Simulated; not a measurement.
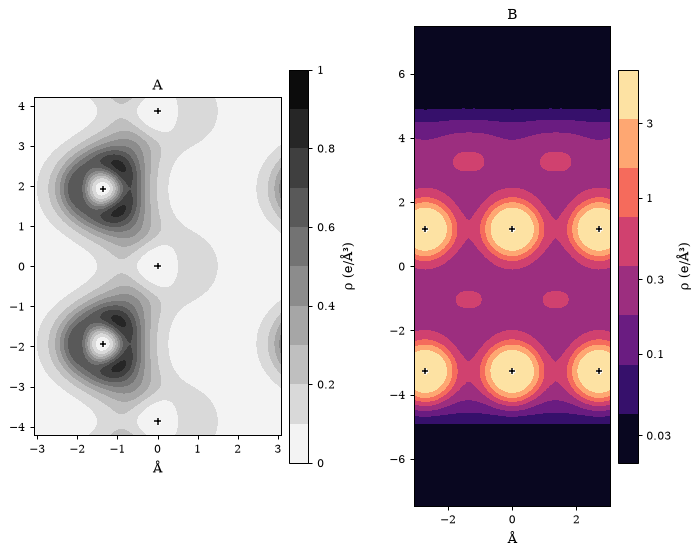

The valence electron density of 2 systems, each on a plane through atoms (crosses mark nuclei in the plane).

Method: DFT PBEsol, scalar-relativistic, plane waves, PAW.

System 1: Mo (slab), the (100) plane of the calculation cell, a cut from vacuum to vacuum. Relaxed with some atoms or directions held in place (force components of up to 0.6 eV/Å remain); computed without spin polarisation.

```
Mo
1.0
     2.71006    0.00000    0.00000
    -0.90335    2.55507    0.00000
     0.00000    0.00000   23.63826
Mo
4
Direct
  0.50000 0.50000 0.35959
  0.00000 0.00000 0.45320
  0.50000 0.50000 0.54683
  0.00000 0.00000 0.63635
```

System 2: AlP, the (011) plane of the conventional cell. Space group F-43m.

Which map belongs to which system?

Answer. Panel A is system 2, AlP: the plane holds Al and P. Al–P (2.37 Å): ρ is about 0.51 e/Å³ halfway. Panel B is system 1, Mo: the plane holds Mo. Mo–Mo (2.71 Å): ρ at the midpoint is about 0.4 e/Å³.

Wall-clock times: PBEsol cell relaxation (2 atoms), 11 s on one thread of Arm Neoverse N1; PBEsol relaxation (4 atoms), 2 min on one thread of Intel Xeon Platinum 8488C (Sapphire Rapids). The times give a sense of scale, and aren't a controlled comparison. The hosts were shared, so the times are rough. The program was a development build.
